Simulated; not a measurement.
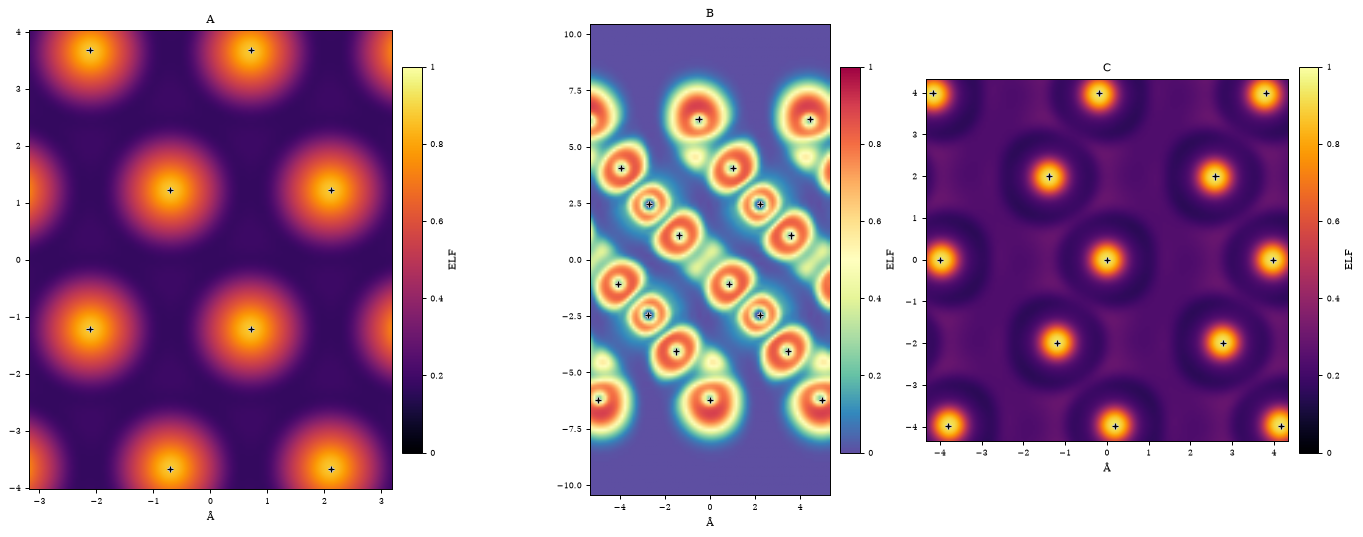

The ELF of 3 systems, each on a plane through atoms (crosses mark nuclei in the plane).

Level of theory: DFT PBEsol, scalar-relativistic, plane waves, PAW.

System 1: WO$_{2}$ (slab), the (100) plane of the calculation cell, a cut from vacuum to vacuum. 

```yaml
crystal:
  lattice:
    - [2.66971, 0.00000, 0.00000]
    - [0.00000, 4.95516, 0.00000]
    - [0.00000, 0.00000, 27.08746]
  atoms:
    - { symbol: O, position: [0.50000, 0.05099, 0.26970] }
    - { symbol: W, position: [0.00000, 0.99741, 0.32039] }
    - { symbol: O, position: [0.50000, 0.74563, 0.34960] }
    - { symbol: O, position: [0.00000, 0.26966, 0.36789] }
    - { symbol: W, position: [0.50000, 0.49747, 0.40922] }
    - { symbol: O, position: [0.00000, 0.72702, 0.44685] }
    - { symbol: O, position: [0.50000, 0.22574, 0.46055] }
    - { symbol: W, position: [0.00000, 0.00000, 0.50000] }
    - { symbol: O, position: [0.50000, 0.77426, 0.53945] }
    - { symbol: O, position: [0.00000, 0.27298, 0.55315] }
    - { symbol: W, position: [0.50000, 0.50253, 0.59078] }
    - { symbol: O, position: [0.00000, 0.73034, 0.63211] }
    - { symbol: O, position: [0.50000, 0.25437, 0.65040] }
    - { symbol: W, position: [0.00000, 0.00259, 0.67961] }
    - { symbol: O, position: [0.50000, 0.94901, 0.73030] }
```

System 2: Ag, the (001) plane of the conventional cell. Space group P6₃/mmc; changed on purpose from its base cell (strain -0.015 along x and y, +0.015 along z, atoms carried along); computed pressure about 2 GPa in this cell.

System 3: Cu, the (010) plane of the conventional cell. Space group C2/m; a cell that goes back to a database of computed crystals (as listed there, or changed since), not necessarily the ambient phase; not relaxed (largest force 0.7 eV/Å); computed pressure about 2 GPa in this cell; computed without spin polarisation.

```
Cu
1.0
     2.88559    0.00000   -2.75216
     0.00000   -2.88559    0.00000
    -2.88559    0.00000   -2.75216
Cu
4
Direct
  0.16223 0.50000 0.75011
  0.66223 0.00000 0.75011
  0.33777 0.00000 0.24989
  0.83777 0.50000 0.24989
```

Question: Match each panel to its system.

Answer: Panel A is system 2, Ag: the plane holds Ag. Ag–Ag (2.83 Å): the ELF is about 0.15 at the midpoint: no shared electron pair shows on this line. Panel B is system 1, WO$_{2}$: the plane holds O and W. W–O (1.94 Å): the ELF peaks at about 0.80 in the valence shell of O, 0.6 Å from its nucleus, and drops to about 0.20 between the two atoms. Panel C is system 3, Cu: the plane holds Cu. Cu–Cu (2.33 Å): the ELF is about 0.20 at the midpoint (no localised pair shows between them).

Wall-clock times: PBEsol single point (2 runs, 2 to 4 atoms), 5.6 to 23 s each; PBEsol relaxation (15 atoms), 6.6 min. They ran on 2 threads of Intel Xeon 6975P-C (Granite Rapids) or Intel Xeon Platinum 8488C (Sapphire Rapids). Launch command: `dft run input.yaml --threads 2 --pin off --max-ram 5120MiB --backend cpu --events-out ev --progress --plain --runs-dir out`. Each time covers all that its run computed. The hosts were shared, and the program was a development build.
